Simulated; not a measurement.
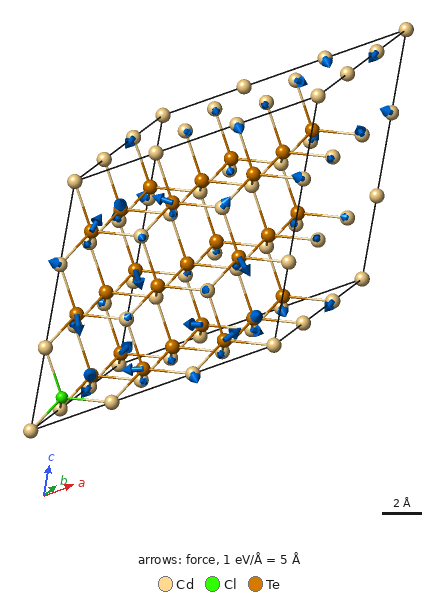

Starting geometry of a defect cell of composition Cd$_{27}$Te$_{26}$Cl (cell charge +1) with the computed forces as blue arrows. A ball-and-stick model of the cell of the calculation, seen slightly off an axis.

Computed with an electronic-structure code, DFT, PBE, plane-wave PAW, default files, scalar-relativistic, frozen cores. (plane-wave cutoff 420 eV; k-point mesh 2 × 2 × 2; occupations fermi dirac; smearing width 0.01 eV; no spin polarisation; potentials kind: paw, frozen_core: stored; atoms relaxed in a fixed cell; force threshold 0.02 eV/Å; at most 50 steps)

What follows when this structure is relaxed?

It isn't relaxed: the largest force vector, on Te atoms, is 0.23 eV/Å. The final displacements follow the starting forces only in part (cosine between the two patterns 0.78). The energy falls by 51.7 meV per cell of the calculation in 1 accepted move (2 points after the start). The largest force component goes from 0.16 to 0.011 eV/Å. The line search rejected the trial step at point 1 of the run, counted from 0. The largest moves, 0.031 Å, are those of Te atoms. Largest moves by element: Te 0.031 Å, Cd 0.022 Å. Cl stays in place. The cell stays as it was. Near-neighbour distances that change, for instance: Cd–Te 2.719 → 2.747 Å, Cd–Cl 2.719 → 2.706 Å, Cd–Te 2.719 → 2.713 Å. The run took 110 s on 4 threads of Intel(R) Xeon(R) 6975P-C (Granite Rapids), on a shared host, peak memory 5.8 GiB.

Limits of the set-up: the cell is charged, on a uniform background, and energies carry no finite-size correction.
